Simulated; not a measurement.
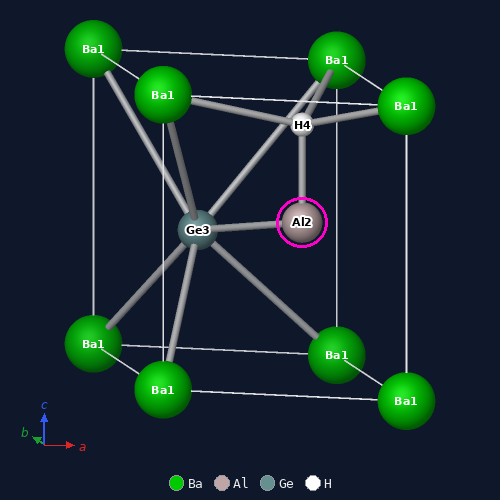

The system is BaAlGeH (P3m1, No. 156; 4 atoms in the cell); the picture shows the reference structure. The energy is mapped over a free internal coordinate and the cell. The first coordinate is: shift of Al2 along [0 0 1] of the conventional cell, Cartesian (0 0 1), its symmetry partners moved as symmetry demands (measured in the relaxed cell); the second: c/a of the conventional cell at fixed volume. Nothing is relaxed (all other coordinates fixed). Grid: 5 × 5 points. Points are written as (first, second). Energies: meV/atom, counted from the lowest grid point. The calculation used DFT PBE, scalar-relativistic, plane waves, PAW. Settings: cutoff 520 eV, k-mesh 9×9×6 in the order of the run's cell vectors, gaussian smearing 0.05 eV, no spin polarisation.

Its coordinates:

```xyz
4
Lattice="4.3714 0.0000 0.0000 -2.1857 3.7858 0.0000 0.0000 0.0000 5.2416" Properties=species:S:1:pos:R:3 pbc="T T T"
Ba    0.0000    0.0000    0.0006
Al    2.1857    1.2619    2.8354
Ge    0.0000    2.5238    2.3641
H     2.1857    1.2619    4.5748
```

The input of one point:

```yaml
crystal:
  lattice:
    - [4.3714246889, 0.0, 0.0]
    - [-2.1857123445, 3.7857648313, 0.0]
    - [0.0, 0.0, 5.2415587684]
  atoms:
    - { symbol: Ba, position: [0.0, 0.0, 0.0001200456] }
    - { symbol: Al, position: [0.6666666667, 0.3333333333, 0.5409453615] }
    - { symbol: Ge, position: [0.3333333333, 0.6666666667, 0.4510347848] }
    - { symbol: H, position: [0.6666666667, 0.3333333333, 0.8727998081] }
basis:
  ecutwfc: 520.0
kpoints:
  mp_grid: { grid: [9, 9, 6] }
hamiltonian:
  xc: pbe
scf:
  occupations: { method: gaussian, width: 0.05 }
output:
  forces: true
  stress: true
  eigenvalues: true
```

Range: shift of Al2 along [0 0 1] of the conventional cell, Cartesian (0 0 1), its symmetry partners moved as symmetry demands (measured in the relaxed cell) from −0.209 to 0.209 Å; c/a of the conventional cell at fixed volume from 1.043 to 1.355.

Q: What landscape does the calculation give?

A: The lowest grid point is at (0.000 Å, 1.199). It is the only kind of minimum in the scanned range. The highest grid point, (0.209 Å, 1.043), lies 202 meV/atom above the lowest. Round the minimum the valley is somewhat tilted: raising the first coordinate shifts the best value of the second coordinate upwards (coupling k₁₂/√(k₁₁k₂₂) about −0.4).

| second ↓, first → | −0.209 | −0.104 | 0.000 | 0.104 | 0.209 |
| --- | --- | --- | --- | --- | --- |
| 1.355 | 93 | 67 | 50 | 49 | 71 |
| 1.277 | 53 | 28 | 13 | 17 | 50 |
| 1.199 | 32 | 9 | 0 | 13 | 59 |
| 1.121 | 31 | 15 | 15 | 41 | 106 |
| 1.043 | 56 | 50 | 65 | 111 | 202 |

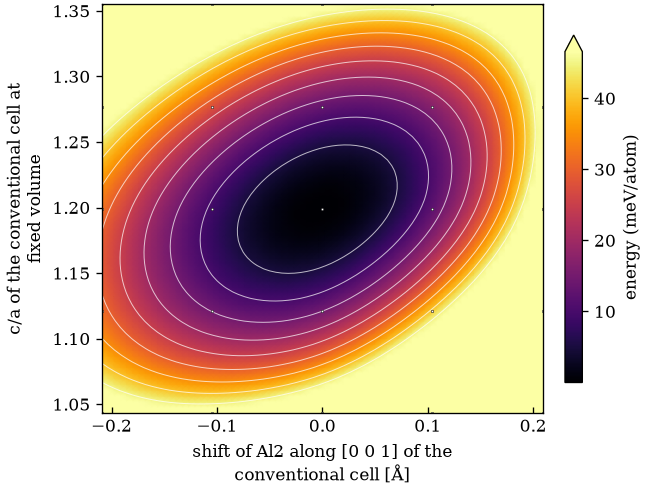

The picture shows a smooth colour map with a few white contour lines, dots at the grid points, one colour for all values above the top of the scale. Between grid points the surface is interpolated.

Time for the 25 points that were run: 5.8 min on 1 thread of Arm Neoverse V2, with other jobs on the host.
